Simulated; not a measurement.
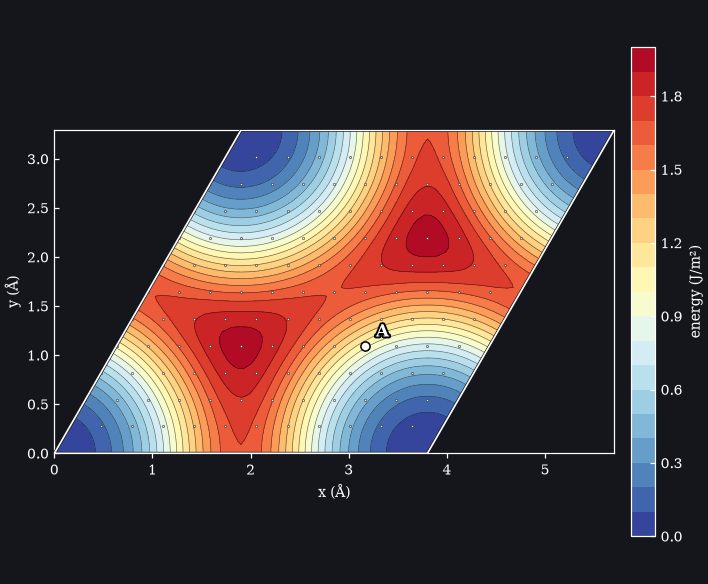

Si (P6_3/mmc, No. 194; 8 atoms in the cell). Gamma surface: rigid slide across a plane, one fault a cell; the plane is (0 0 1) of the conventional cell. Places are given modulo a cell vector. The map is drawn in real space over the plane of the slide. Nothing is relaxed (rigid halves, spacing across the cut fixed). The scan uses a 12 × 12 grid; 19 points were computed and 125 follow by symmetry. Energies are in J/m², from the lowest grid point. The band gap closes in part of the range. Level of theory: DFT LDA, scalar-relativistic, plane waves, PAW. Settings: cutoff 420 eV, k-mesh 10×10×3 in the order of the run's cell vectors, gaussian smearing 0.03 eV, no spin polarisation.

The picture shows filled contours, dots at the grid points, the outline of one cell of the plane, the point A. Between grid points the surface is interpolated.

### Which way does the force act at A, and how strong is it?

A, at (8/12, 4/12) of the cell vectors, is not a stationary point. The computed force is 1.2 eV/Å in the plane, pointing down and right in the picture (components 0.6 and −1.0 eV/Å, for the cell of 12.52 Å², or 1.5 J/m² for each Å).

PAW datasets: the set soft_1.

The run behind this (8 atoms in its input) took 12 min (wall time) on 2 threads of Arm Neoverse N1. The command was `dft run input.yaml --threads 2 --pin off --max-ram 4096MiB --backend cpu --events-out ev --progress --plain --runs-dir out`. The host was shared, so the time is rough. The program was a development build.
